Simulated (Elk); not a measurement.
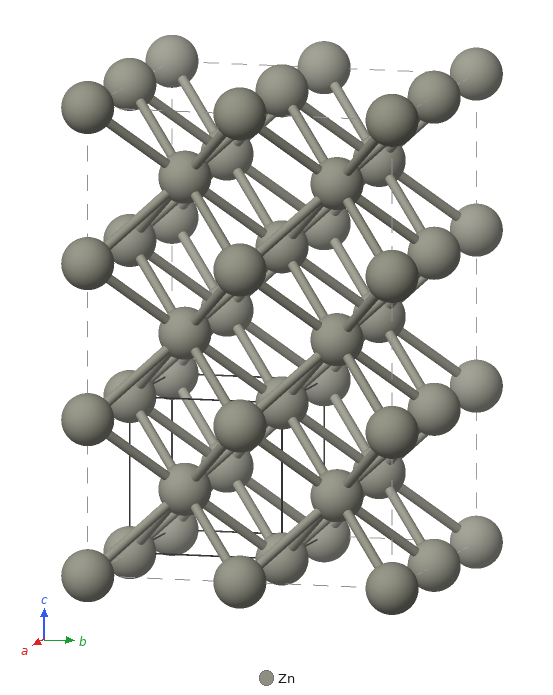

The figure gives a ball-and-stick picture of the atoms, viewed slightly off an axis. The picture spans 2×2×3 cells, one conventional unit cell being drawn with solid lines.

The element is zinc. The atoms follow space group Im-3m (No. 229); the Bravais lattice is body-centred cubic. In terms of structure types, this is body-centred cubic (W type). The cell holds two atoms. Each Zn has eight Zn in a cubic arrangement. The bonds build a three-dimensional framework.

The structure comes from a structure listed in the Materials Project. The cell was then strained or its atoms displaced on purpose. An electronic-structure calculation with Elk was run on it.

Timing: the Elk run behind this took 10 s (wall time) on one thread of Arm Neoverse V2. The command was `OMP_NUM_THREADS=1 elk`. The host was shared with other jobs, which can slow a run.
